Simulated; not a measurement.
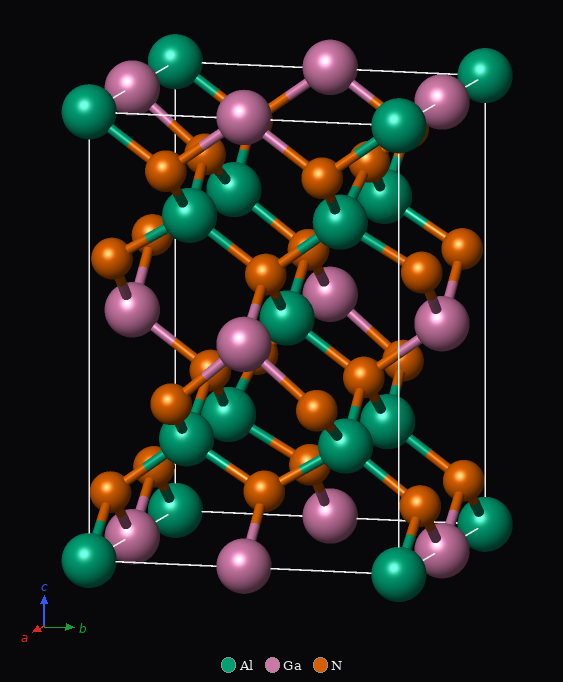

We look at a ball-and-stick model of the crystal slightly off an axis. The frame is the conventional unit cell; atoms at its boundary are shown with their periodic copies.

Cell dimensions are a = 6.23 Å, b = 6.23 Å, c = 8.81 Å, α = 90.00°, β = 90.00°, γ = 90.00°.

The composition is Al5Ga2N8.

Question: Which of the Bravais lattices applies?

Answer: Body-centred tetragonal.

Question: What is the coordination of Al?

Answer: Four N in a distorted tetrahedral arrangement at about 1.9 Å.

Question: What extended units do the bonds make?

Answer: The bonds build a three-dimensional framework.

Starting structure: a structure listed in the Materials Project. Later steps of the study changed the cell or its atoms. It was set up as input for a calculation with the program.

The PBEsol path search behind this (15 atoms in its input) lasted 6.1 min of wall time on 4 threads of Arm Neoverse V1, with a peak memory of 2 GiB. The host was shared with other jobs. The program was a development build.
